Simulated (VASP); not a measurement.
System: diamond-type Si, space group Fd-3m (No. 227), 2 atoms in the primitive cell.

```cif
data_structure
_symmetry_space_group_name_H-M 'Fd-3m:1'
_symmetry_Int_Tables_number 227
_cell_length_a 5.4356
_cell_length_b 5.4356
_cell_length_c 5.4356
_cell_angle_alpha 90.000
_cell_angle_beta 90.000
_cell_angle_gamma 90.000
_cell_volume 160.60
loop_
_atom_site_label
_atom_site_type_symbol
_atom_site_symmetry_multiplicity
_atom_site_Wyckoff_symbol
_atom_site_fract_x
_atom_site_fract_y
_atom_site_fract_z
_atom_site_occupancy
Si1 Si 8 a 0.25000 0.25000 0.25000 1
```

Level of theory: PBE0, VASP PAW PBE potentials, release 64 (Si), no spin polarisation, no spin-orbit coupling, 6×6×6 k mesh, 520 eV cutoff, Gaussian smearing of 0.02 eV; code VASP.

What does the calculation give for the electronic structure? The path is Γ–X–W–K–Γ–L–U–W–L–K|U–X.

The material is gapped. The gap along this path is 1.81 eV and indirect, from the valence-band top at Γ to the conduction-band bottom between Γ and X; the smallest direct gap is 3.99 eV, at Γ. Three bands meet at the valence-band top at Γ: it is triply degenerate (spin aside). The direct gaps are 5.13 eV at X, 5.19 eV at K and 5.19 eV at U.

The PAW data sets were made with another functional. The k mesh is thin for exact exchange. The cell was derived from a database entry in an earlier step, so it needn't be the measured one.

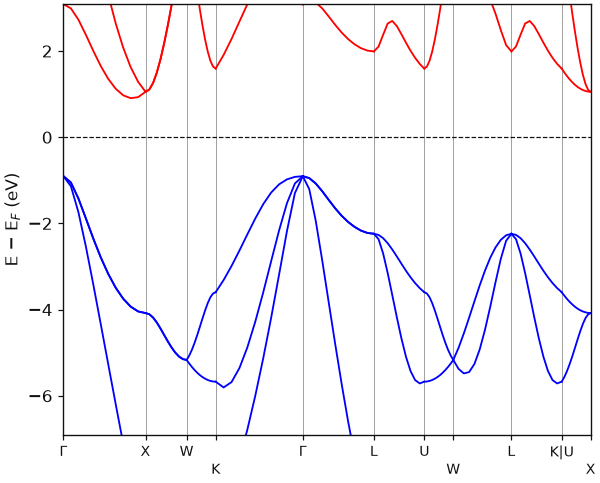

Band structure. Energies are counted from the Fermi level, put mid-gap where there is a gap.

Time and hardware: the PBE0 band structure behind this (2 atoms in its input) took 5.1 min of wall time on 4 MPI ranks of AMD EPYC 7R13 (Zen 3). Launch command: `mpirun -np 4 vasp_std > vasp.out`. The host was shared with other jobs, which can slow a run.
